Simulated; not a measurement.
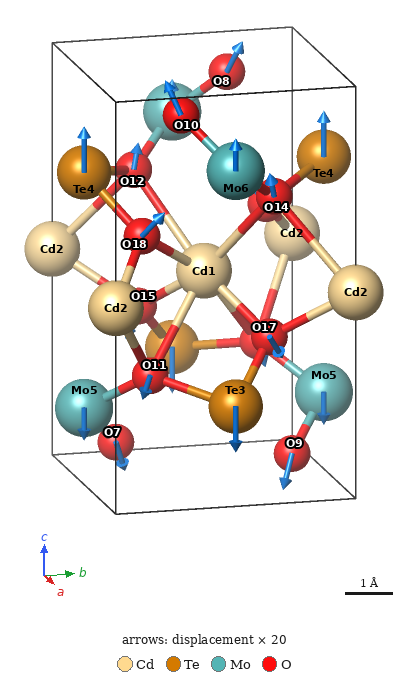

This is a relaxation of solid CdTeMoO6 (set up in P-42_1m). The starting structure is drawn; blue arrows show the displacements, magnified 20 times.

The picture is a ball-and-stick view of the cell of the calculation, seen slightly off an axis.

Computed with DFT, PBE, plane-wave PAW, default files, scalar-relativistic.

Input
```yaml
crystal:
  lattice:
    - [5.286, 0.0, 0.0]
    - [0.0, 5.286, 0.0]
    - [0.0, 0.0, 9.066]
  atoms:
    - { symbol: Cd, position: [0.5, 0.5, 0.5] }
    - { symbol: Cd, position: [0.0, 0.0, 0.5] }
    - { symbol: Te, position: [0.0, 0.5, 0.24243] }
    - { symbol: Te, position: [0.5, 0.0, 0.75757] }
    - { symbol: Mo, position: [0.5, 0.0, 0.18599] }
    - { symbol: Mo, position: [0.0, 0.5, 0.81401] }
    - { symbol: O, position: [0.3197, 0.1803, 0.0701] }
    - { symbol: O, position: [0.1803, 0.6803, 0.9299] }
    - { symbol: O, position: [0.6803, 0.8197, 0.0701] }
    - { symbol: O, position: [0.8197, 0.3197, 0.9299] }
    - { symbol: O, position: [0.7179, 0.2179, 0.2872] }
    - { symbol: O, position: [0.2179, 0.2821, 0.7128] }
    - { symbol: O, position: [0.2821, 0.7821, 0.2872] }
    - { symbol: O, position: [0.7821, 0.7179, 0.7128] }
    - { symbol: O, position: [0.191, 0.309, 0.3769] }
    - { symbol: O, position: [0.309, 0.809, 0.6231] }
    - { symbol: O, position: [0.809, 0.691, 0.3769] }
    - { symbol: O, position: [0.691, 0.191, 0.6231] }
kpoints:
  mp_grid: { grid: [4, 4, 3] }
scf:
  occupations: { method: fermi_dirac, width: 0.02 }
hamiltonian:
  xc: pbe
  pseudopotentials: { kind: paw }
output:
  forces: true
  stress: true
  populations: true
  efg:
    quadrupole_moments_barn: { Mo: -0.022, O: -0.02558 }
    contact_densities: true
relax:
  f_tol: 0.02
  max_steps: 60
```

Command:
```bash
dft run input.yaml --threads 1 --pin off --max-ram 3072MiB --backend cpu --events-out ev --progress --plain --runs-dir out
```

### What did the optimiser do to the structure, and how much energy did it gain?

Over 3 accepted moves (4 points after the start) the energy falls by 5.4 meV per atom. The largest force component goes from 1.2 to 0.013 eV/Å. 1 step only repeated the SCF at the same geometry. The largest moves, 0.051 Å, are those of Te3 and Te4. Te4 goes along +c. By element the largest moves are Te 0.051 Å, O 0.041 Å, Mo 0.036 Å. Cd stays in place. The cell stays as it was. Near-neighbour distances that change, for instance: Te3–O15 1.877 → 1.913 Å, Cd1–O11 2.697 → 2.718 Å, Mo5–O7 1.709 → 1.724 Å, Te3–O11 2.148 → 2.161 Å. The space group stays P-42_1m (No. 113).

The run behind this (18 atoms in its input) took 2 min (wall time) on one thread of Arm Neoverse V1. The host was shared, so the time is rough. The program was a development build.
